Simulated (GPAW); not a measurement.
# Ge (Cmmm) in GPAW: equation of state

Aim: energy against volume of Ge in PBEsol, for its equilibrium volume and stiffness.

Program: GPAW 26.7.0. These are calculated values, not measurements. Logs are shortened: lines on timing, memory, paths and dates and some standing lists are left out, and cuts for length are marked. The log counts tension as positive stress, the text compression.

## Step 1: Starting point

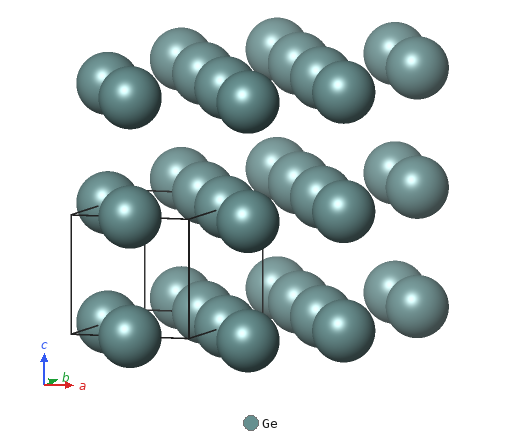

The structure, seen slightly off an axis (germanium teal).

This isn't the form of Ge at room conditions, which is diamond.

## Step 2: Equation of state, PBEsol

The input, run.py:

```python
from ase import Atoms
from ase.eos import EquationOfState
from ase.io import Trajectory
from ase.units import GPa
from gpaw import GPAW, PW, setup_paths

setup_paths.insert(0, '.')

atoms = Atoms(['Ge'],
              cell=[[1.397149, -2.600516, 0.0],
                    [1.397149, 2.600516, 0.0],
                    [0.0, 0.0, 2.698231]],
              scaled_positions=[[0.5, 0.5, 0.0]],
              pbc=True)

traj = Trajectory('eos.traj', 'w')
volumes, energies = [], []
for x in [0.94, 0.96, 0.98, 1.0, 1.02, 1.04, 1.06]:
    a = atoms.copy()
    a.set_cell(atoms.cell * x**(1 / 3), scale_atoms=True)
    calc = GPAW(mode=PW(600),
                xc='PBEsol',
                kpts={'size': (11, 11, 10), 'gamma': True},
                occupations={'name': 'fermi-dirac', 'width': 0.05},
                nbands=8,
                convergence={'density': 1e-05, 'energy': 1e-05},
                maxiter=150,
                txt=f'eos-{x:.2f}.txt')
    a.calc = calc
    energies.append(a.get_potential_energy(force_consistent=True))
    volumes.append(a.get_volume())
    p = -a.get_stress()[:3].mean() / GPa
    calc.write(f'eos-{x:.2f}.gpw')
    traj.write(a)
    print(f'{x:.2f} {volumes[-1]:10.4f} A^3 {energies[-1]:14.6f} eV {p:9.3f} GPa', flush=True)

v0, e0, B = EquationOfState(volumes, energies, eos='birchmurnaghan').fit()
print(f'V0 = {v0:.4f} A^3, E0 = {e0:.6f} eV, B0 = {B / GPa:.2f} GPa')
```

Potentials or basis: PAW data sets generated in the run's folder for this functional, pw.

On the command line:

```sh
$ gpaw-setup -f PBEsol Ge
$ OMP_NUM_THREADS=1 python run.py
```

What it wrote:

```text
__  _  _
 | _ |_)|_||  |
 |__||  | ||/\| - 26.7.0

Input parameters:
  mode=PW(ecut=600.0),
  convergence={'density': 1e-05, 'energy': 1e-05},
  kpts=MonkhorstPack(size=(11, 11, 10), gamma=True),
  maxiter=150,
  nbands=8,
  occupations=Occupations(name='fermi-dirac', width=0.05),
  xc=XC(name='PBEsol')

Diagonalizing LCAO Hamiltonian
Converting LCAO to pw mode

       Ge

Atoms  # Å, Bohr magnetons
|   | symbol |        x |         y |        z |    initial magnetic moments |
|---|--------|----------|-----------|----------|-----------------------------|
| 0 |     Ge | 1.368628 | -0.000000 | 0.000000 | ( 0.0000,  0.0000,  0.0000) |

Unit cell  # Å
| periodic |        x |         y |        z |  lengths |     angles |
|----------|----------|-----------|----------|----------|------------|
|      yes | 1.368628 | -2.547429 | 0.000000 | 2.891805 |  90.000000 |
|      yes | 1.368628 |  2.547429 | 0.000000 | 2.891805 |  90.000000 |
|      yes | 0.000000 |  0.000000 | 2.643150 | 2.643150 | 123.505425 |

Number of symmetries: 8
Symmetry operations  # r_c * U_cc + t_c -> r_c
|   | kind |            matrix            |
|---|------|------------------------------|
| 0 |  E   |  1, 0, 0,  0, 1, 0,  0, 0, 1 |
| 1 |  σ   |  1, 0, 0,  0, 1, 0,  0, 0,-1 |
| 2 |  σ   |  0, 1, 0,  1, 0, 0,  0, 0, 1 |
| 3 |  C2  |  0, 1, 0,  1, 0, 0,  0, 0,-1 |
| 4 |  σ   |  0,-1, 0, -1, 0, 0,  0, 0, 1 |
| 5 |  C2  |  0,-1, 0, -1, 0, 0,  0, 0,-1 |
| 6 |  C2  | -1, 0, 0,  0,-1, 0,  0, 0, 1 |
| 7 |  i   | -1, 0, 0,  0,-1, 0,  0, 0,-1 |

BZ-sampling:
  Number of BZ points: 1210
  Number of IBZ points: 216

  Monkhorst-Pack size: [11, 11, 10]
  Monkhorst-Pack shift: [0.0, 0.0, 0.05]

K-points  # in reciprocal-cell coordinates
|     |                                coordinates |     weight |
|-----|--------------------------------------------|------------|
|   0 | (  0.00000000,   0.00000000,   0.00000000) | 0.00082645 |
|   1 | (  0.00000000,   0.00000000,   0.10000000) | 0.00165289 |
|   2 | (  0.00000000,   0.00000000,   0.20000000) | 0.00165289 |
|   3 | (  0.00000000,   0.00000000,   0.30000000) | 0.00165289 |
|   4 | (  0.00000000,   0.00000000,   0.40000000) | 0.00165289 |
|   5 | (  0.00000000,   0.00000000,   0.50000000) | 0.00082645 |
|   6 | (  0.09090909,  -0.09090909,   0.00000000) | 0.00165289 |
|   7 | (  0.09090909,  -0.09090909,   0.10000000) | 0.00330579 |
|   8 | (  0.09090909,  -0.09090909,   0.20000000) | 0.00330579 |
|   9 | (  0.09090909,  -0.09090909,   0.30000000) | 0.00330579 |
| ... |                                            |            |
| 215 | (  0.45454545,   0.45454545,   0.50000000) | 0.00165289 |

Plane wave coefficients: 632
Cutoff: 600.0 eV

Spin-components: 1 (collinear spins)
Bands:           8
Projectors:      5
Spin-degeneracy: 2
Datatype:        complex128

Parallelization:
  kpt:    1
  domain: 1
  band:   1

Density:
  Valence electrons: 4.0
  Components: 1
  Grid points: [18 18 15]
  Charge: 0.0  # |e|

Potential:
  Grid points: [18 18 15]

species:
  Ge:
    name:    Germanium
    Z:       32.0
    valence: 4
    core:    28
    charge:  0.0  # [|e|]
    compensation charges:
      type: gauss
      rc: 0.32  # [Å]
      lmax: 2
    cutoffs:
      filter: 1.77  # [Å]
      core: 3.42  # [Å]
    projectors
    | kind |    occ | energy [eV] | rcut [Å] |
    |------|--------|-------------|----------|
    |   4s |  2.000 |     -11.738 |    1.005 |
    |   4p |  2.000 |      -3.898 |    1.005 |
    |    s |        |      15.473 |    1.005 |
    |    p |        |      23.314 |    1.005 |
    |    d |        |       0.000 |    1.005 |

    Using partial waves for Ge as LCAO basis

Reference energy: -57055.759938  # eV

eigensolver:
  PPCG
  Converge bands: occupied
  niter=2

density mixing:
  MSR1-Mixer
  Pratt-step length: 0.05
  Maximum mixing coefficient: 0.75
  Old densities: 10
  SVD Regularization: 0.005
  Good broyden scale: 1.0
  Trust region scale: 1.0
  Backstep threshold: 4.0
  History deletion threshold: 6.0
  Fourier metric: weight=20.0, sigma=0.015

occupation numbers:
  Fermi-Dirac:
    width: 0.0500  # eV

poisson solver:
  ecut: 4800.0  # eV

xc functional:
  name: PBEsol with 2 nearest neighbor stencil

convergence criteria:
- Maximum integral of absolute [dens]ity change: 1e-05 electrons / valence electron
- Maximum [total energy] change in last 3 cyles: 1e-05 eV / valence electron
- Maximum integral of absolute [eigenst]ate change: 4e-08 eV^2 / valence electron
maximum number of iterations: 150

SCF iterations
|iter     | |      energy | eigst |  dens |
|---------|-|-------------|-------|-------|
|iter:   1| |   -4.758182 | -0.72 |       |
|iter:   2| |   -4.757501 | -3.18 | -1.21 |
|iter:   3| |   -4.749499 | -3.48 | -1.23 |
|iter:   4| |   -4.749062 | -4.27 | -1.78 |
|iter:   5| |   -4.749050 | -5.58 | -2.70 |
|iter:   6| |   -4.749050c| -7.55c| -3.96 |
|iter:   7| |   -4.749049c| -8.26c| -4.60 |
|iter:   8| |   -4.749049c| -9.48c| -5.28c|

Converged in 8 steps
Energy contributions relative to reference atoms: (reference = -57055.759938)

Energy contributions:
  Kinetic:           9.028729
  Coulomb:          -7.908915
  Zero:             -0.004582
  External:          0.000000
  Xc:               -5.862452
  Entropy:          -0.003657
  Spinorbit:         0.000000
  ----------------------------
  Free energy:      -4.750878
  Extrapolated:     -4.749049

dipole moment: (0.000085, 0.000000, -8.653703)  # |e|*Ang

Fermi level: 7.912
Eigenvalues  # (at kpt = [0.000, 0.000, 0.000])
| band index |      eig [eV] | occ [0-2] |
|------------|---------------|-----------|
|          0 |        -5.428 |     2.000 |
|          1 |        14.979 |     0.000 |
|          2 |        15.548 |     0.000 |
|          3 |        17.171 |     0.000 |
|          4 |        18.227 |     0.000 |
|          5 |        20.611 |     0.000 |
|          6 |        22.924 |     0.000 |
|          7 |        23.453 |     0.000 |

No gap
No difference between direct/indirect transitions

Stress tensor  # eV/Ang^3
|         x |        y |         z |
|-----------|----------|-----------|
| -0.009745 | 0.000000 |  0.000000 |
|  0.000000 | 0.012674 |  0.000000 |
|  0.000000 | 0.000000 | -0.001934 |

# Writing to eos-0.94.gpw (mode='')
```

It took 96 s on 1 thread of Arm Neoverse V2, shared host; peak memory 0.18 GiB.

What came out:

| Property | Result |
| --- | --- |
| Equilibrium volume | 18.43 Å³/atom (rough: see the caveat) |
| Bulk modulus at fixed shape and positions | 78 GPa (rough) |

Energy against volume, from the lowest point:
```
volume (Å³/atom)  energy (meV/atom)
          18.431               0.00
          18.823               1.99
          19.215               7.59
          19.607              16.40
          19.999              28.07
          20.391              42.26
          20.783              58.69
```

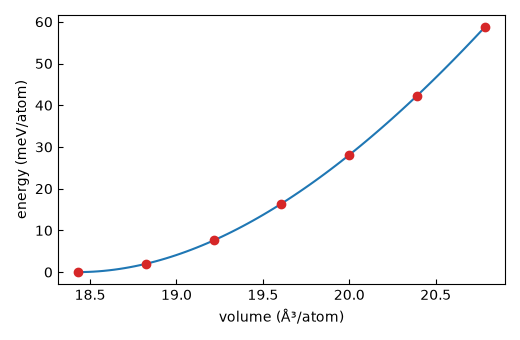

Energy against volume with the fitted curve.

Caveat: the minimum lies outside the volumes run; the cell was scaled at fixed shape and fractional positions, which overstates the stiffness of a crystal with free parameters, most of all of layers and chains.
